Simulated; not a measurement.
A periodic structure is given below.

```cif
data_structure
_symmetry_space_group_name_H-M 'P 42/m n m'
_symmetry_Int_Tables_number 136
_cell_length_a 4.8677
_cell_length_b 4.8677
_cell_length_c 3.2588
_cell_angle_alpha 90.000
_cell_angle_beta 90.000
_cell_angle_gamma 90.000
_cell_volume 77.22
loop_
_atom_site_label
_atom_site_type_symbol
_atom_site_symmetry_multiplicity
_atom_site_Wyckoff_symbol
_atom_site_fract_x
_atom_site_fract_y
_atom_site_fract_z
_atom_site_occupancy
Zr1 Zr 2 a 0.00000 0.00000 0.00000 1
O1 O 4 g 0.69440 0.30560 0.00000 1
```

What would you see if this were drawn?

Answer. The solid is ZrO$_{2}$. The lattice is primitive tetragonal and the space group P4_2/mnm (No. 136). The structure type is rutile. Content of the cell: 2 Zr, 4 O (Z = 2). Zr is linked to six O in a distorted octahedral arrangement at 2.10 Å. O bonds to three Zr at 2.10 Å. Some metal-metal contacts may not be counted. The bonds build a three-dimensional framework.

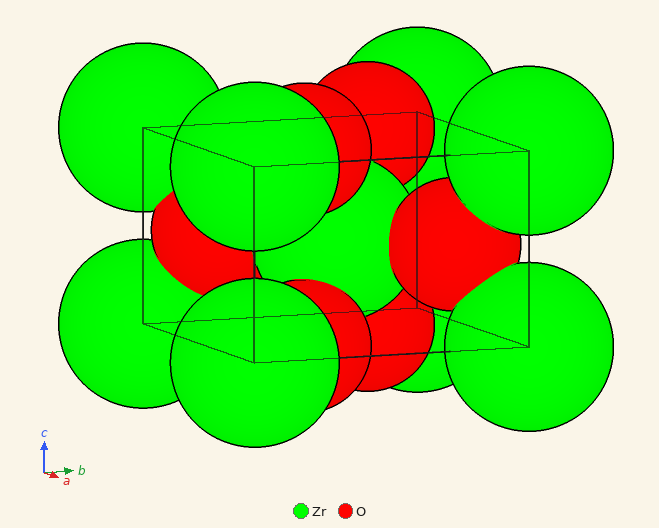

Space-filling representation of a periodic structure, projected slightly off an axis. The box is the conventional unit cell; atoms on or close to its faces, edges and corners are drawn wherever they repeat.

The structure was taken from a structure listed in the Materials Project. Earlier steps of the study may have refined or changed the cell and positions. It was the input of a calculation with the program.

At this level of theory the cell isn't at rest (stretched, at -7 GPa), so its distances can differ from those at equilibrium, the more so the softer the solid.

Run time: a run of the LDA single point behind this (6 atoms in its input) took 2.9 s (wall time) on 2 threads of Arm Neoverse V2, with a peak memory of 0.38 GiB. Launch command: `dft run input.yaml --threads 2 --pin off --max-ram 5120MiB --backend cpu --events-out ev --progress --plain --runs-dir out`. The host was shared, and the program was a development build.
